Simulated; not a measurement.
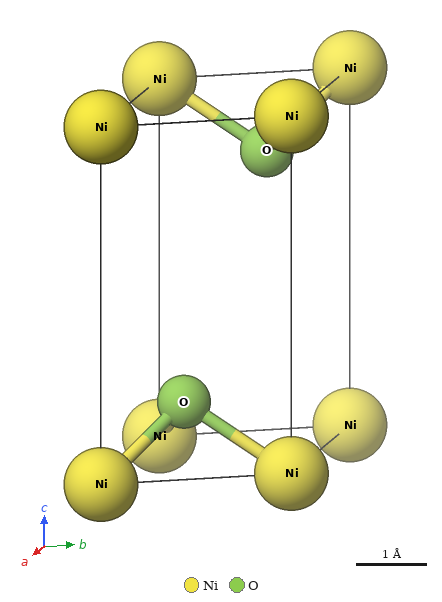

The figure gives a ball-and-stick picture of the atoms, viewed slightly off an axis. The conventional unit cell is outlined; an atom on or near a face, edge or corner is repeated at each equivalent position. Cell: a = 2.82 Å, b = 2.82 Å, c = 5.35 Å, α = 90.00°, β = 90.00°, γ = 120.00°.

It derives from a structure listed in the Materials Project. Earlier steps of the study, as a rule a relaxation of our own, may have changed the cell and positions, so they can lie some per cent off the listed ones. A calculation with the program used it as input.

What can be read from this drawing?

The stoichiometry is NiO$_{2}$. The atoms follow space group P-3m1 (No. 164); the Bravais lattice is primitive hexagonal. Among the common structure types it is cadmium iodide (CdI₂, 1T) type. It has 3 atoms to the cell (1 Ni, 2 O). The coordination shell of Ni holds six O in a distorted octahedral arrangement at about 1.9 Å. About every O there are three Ni in a trigonal pyramidal arrangement at about 1.9 Å. The contacts within bonding distance build NiO2 layers parallel to (001).

All computed values are from DFT PBE, scalar-relativistic, plane waves, PAW. Settings: a 420 eV plane-wave basis, k-point mesh 12×12×6, Gaussian smearing of 0.02 eV, no spin polarisation (a spin-restricted run, not always the ground state).

Metal or not?

A semiconductor at this level, with a gap of 1.15 eV, indirect.

Give the Bader charge of each element.

Ni +1.43 e; O -0.72 e.

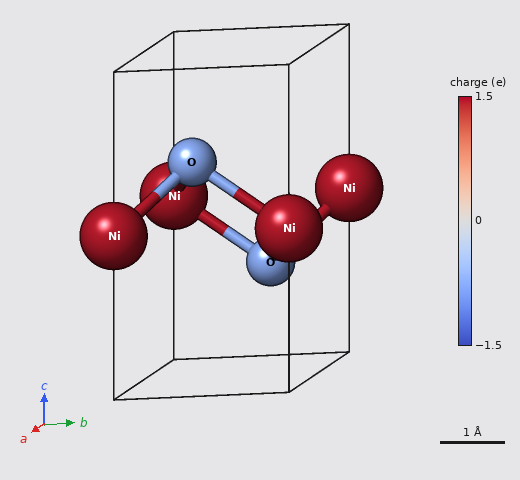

The atoms coloured by those charges. The run's cell of 3 atoms is drawn, so axes and origin can differ from the first picture.

Has the structure come to rest?

Yes. All forces vanish to within 0.01 eV/Å. The pressure is 0.0 GPa, close to zero.

Run time: the PBE single point behind this (3 atoms in its input) took 30 s of wall time on one thread of Arm Neoverse V2, with a peak memory of 0.38 GiB. Launch command: `dft run input.yaml --threads 1 --pin off --max-ram 2560MiB --backend cpu --events-out ev --progress --plain --runs-dir out`. The host was shared, so the time is rough. The program was a development build.
